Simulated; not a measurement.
# Fermi surface of TlPd$_{3}$ (P4/mmm)

The calculation's input:

```yaml
crystal:
  lattice:
    - [4.04772495, 0.0, 0.0]
    - [0.0, 4.04772495, 0.0]
    - [0.0, 0.0, 4.06539534]
  atoms:
    - { symbol: Tl, position: [0.0, 0.0, 0.0] }
    - { symbol: Pd, position: [0.5, 0.5, 0.0] }
    - { symbol: Pd, position: [0.5, 0.0, 0.5] }
    - { symbol: Pd, position: [0.0, 0.5, 0.5] }
basis:
  ecutwfc: 420
kpoints:
  mp_grid: { grid: [10, 10, 10] }
hamiltonian:
  xc: pbe
  pseudopotentials: { kind: paw }
scf:
  occupations: { method: gaussian, width: 0.05 }
output:
  forces: true
  eigenvalues: true
  eigenstates:
    nscf_kmesh: { grid: [24, 24, 24] }
    top_band: c6
    de_dk: true
    localisation: true
  stress: true
checkpoint:
  write: ck
  compress: false
  write_wavefunctions: false
  write_every: 100000
```

Run with:

```sh
dft run input.yaml --threads 1 --pin off --max-ram 3072MiB --backend cpu --events-out ev --progress --plain --runs-dir out
```

Theory: DFT PBE, scalar-relativistic, plane waves, PAW; levels and slopes on a dense k mesh at the converged density. No spin polarisation. Mesh 24×24×24, interpolated with the band slopes. Unrelaxed database geometry (residual pressure 3 GPa). The cell comes from a database of computed structures, not from a measurement.

Part 1: The sheets

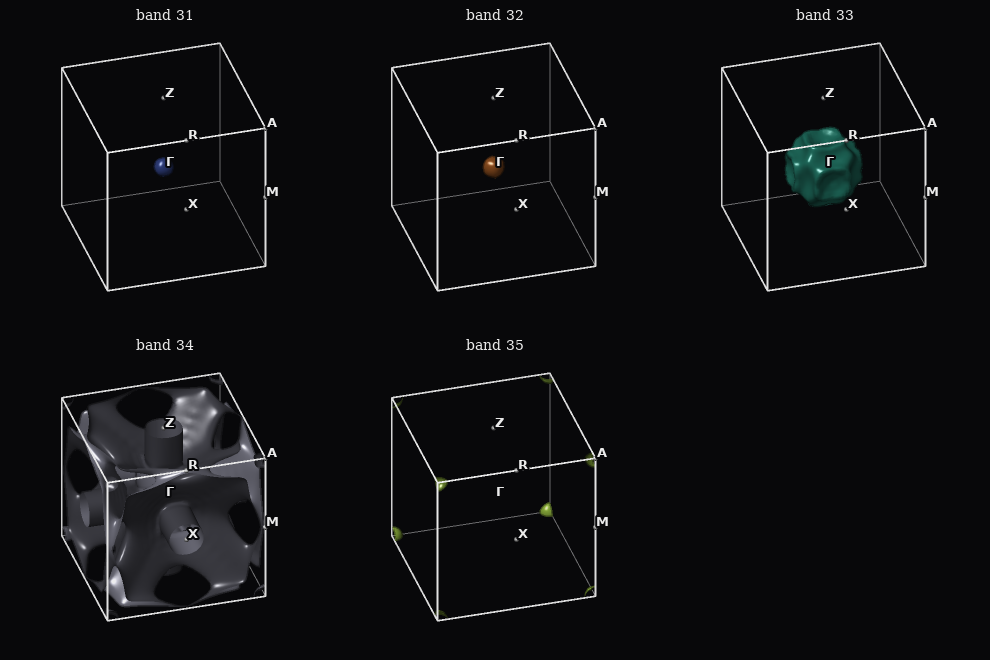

Fermi surface of this crystal. Each panel holds one band. The brighter face of a sheet looks towards empty states.

Question: What does each sheet look like, and where are the electron and hole pockets?

Answer: Five bands cross the Fermi level; this is a three-dimensional metal.

Band 31: one hole pocket centred at Γ (0.10 % of the zone).
Band 32: one hole pocket centred at Γ (0.13 % of the zone).
Band 33: one hole pocket centred at Γ (4.5 % of the zone).
Band 34: one electron pocket centred at A (0.15 % of the zone) and a multiply connected open sheet, with filled and empty regions both running through the repeated zones in all directions (the band is filled at A and empty at Γ, Z, M and X).
Band 35: one electron pocket centred at A (0.13 % of the zone).
A pocket cut by a face of the zone is counted once with the part on the opposite face.

Question: What does the calculation give for N(E_F) and the Drude plasma frequency?

Answer: The density of states at the Fermi level is 3.8 states/eV per primitive cell. The intraband plasma frequency is 4.4 eV in all directions.

Part 2: Weight on the atoms

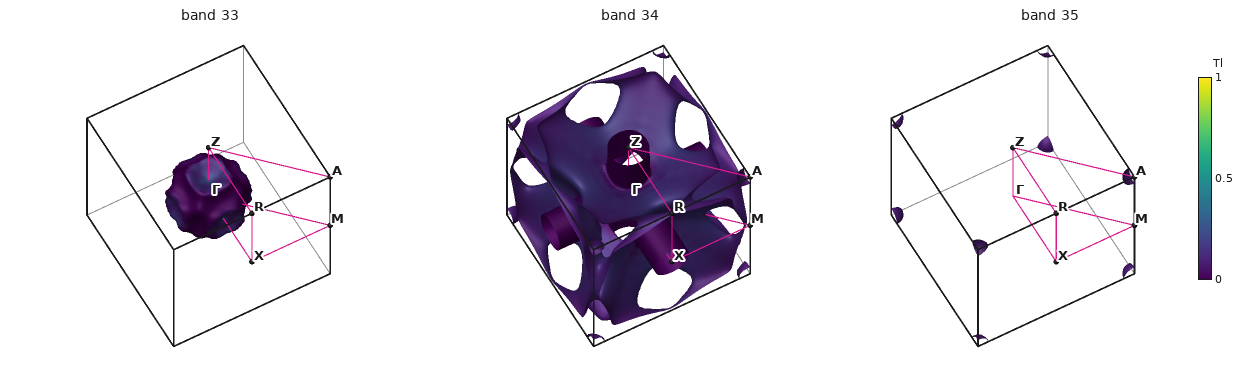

Fermi surface of this crystal (the three sheets of greatest area among five bands), coloured by the weight of the states on Tl (Voronoi cells).

Question: How much Tl character do the sheets have, and what else?

Answer: Band 33: almost wholly on Pd; Tl holds 2 %. Band 34: Pd (92 %) and Tl (8 %). Band 35: Pd (92 %) and Tl (8 %).

Part 3: Cuts and bands

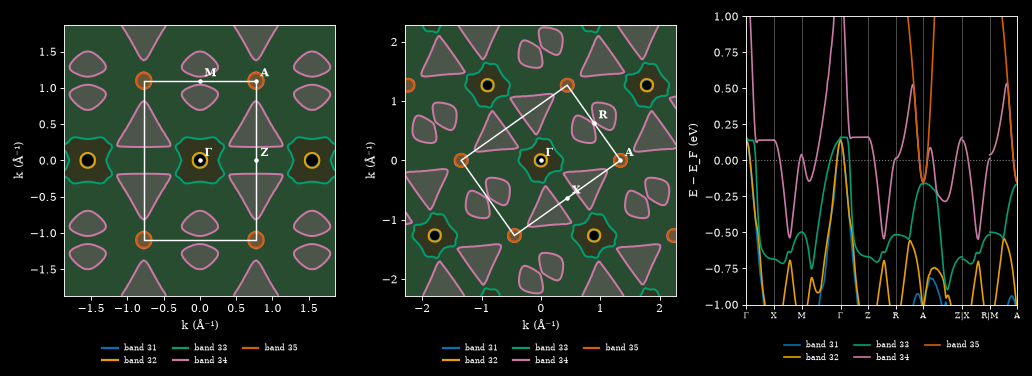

This crystal: cuts through the Fermi surface in the plane through Γ, Z and M and the plane through Γ, A and R, filled states shaded, and the bands that cross the Fermi level.

Question: For each band, read its level at the labelled points (eV from the Fermi level).

Answer:
```
   band      Γ      Z      M      A      R      X
band 31  +0.14  below  below  below  below  below
band 32  +0.14  below  below  below  below  below
band 33  +0.16  −0.67  −0.50  −0.17  −0.52  −0.69
band 34  above  +0.16  +0.04  −0.15  +0.01  +0.14
band 35  above  above  above  −0.15  above  above
```

Negative values are filled states; "above" and "below" lie outside the plotted window.

Part 4: Speeds

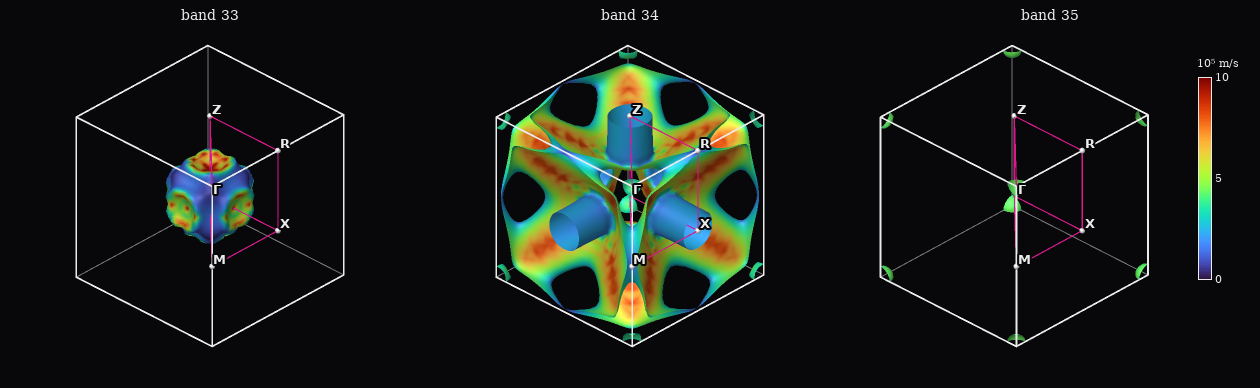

Fermi surface of this crystal (the three sheets of greatest area among five bands), coloured by the Fermi speed.

Question: Give the range and mean of the Fermi speed for each band.

Answer: Band 33: 0.66 to 9.1 × 10⁵ m/s over most of the sheet, 1.9 × 10⁵ m/s on average over states. Band 34: 1.9 to 8.1 × 10⁵ m/s over most of the sheet, 3.7 × 10⁵ m/s on average over states. Band 35: 4.1 to 4.5 × 10⁵ m/s over most of the sheet, 4.4 × 10⁵ m/s on average over states.

Question: Which of these bands adds most to the density of states at the Fermi level?

Answer: Band 34, with 2.8 of 3.8 states/eV per cell.

Part 5: Quantum oscillations

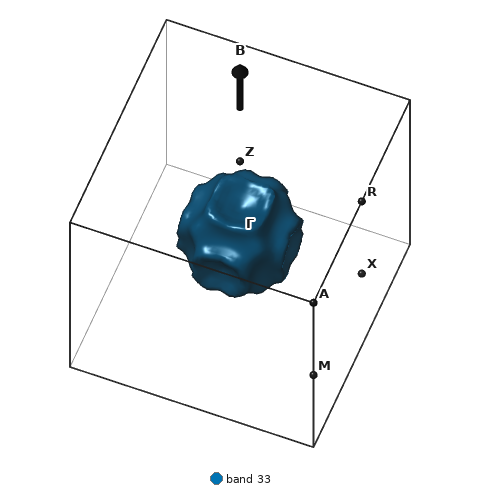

A band of this crystal with a closed pocket at the Fermi level (other bands may have more); the arrow B points along [001]. One band is drawn. The brighter face of a sheet looks towards empty states. Conventional cell: a = 4.05 Å, b = 4.05 Å, c = 4.07 Å, α = 90.00°, β = 90.00°, γ = 90.00°.

Question: Estimate the largest cross-section normal to [001], and the quantum-oscillation frequency for a field along [001], of the pocket of band 33 at Γ.

Answer: The hole pocket of band 33 at Γ: about 0.35 Å⁻², so F = ħA/2πe ≈ 3.6 kT; it holds 0.089 holes per cell.

Spin-orbit coupling is left out; with Tl and Pd it can split, shift or remove sheets. Necks and pockets thinner than about two mesh steps aren't resolved, so separate pockets may in truth be joined.

Cost: 3.4 min on 1 thread of Arm Neoverse V1 (shared host), peak memory 1.5 GiB.
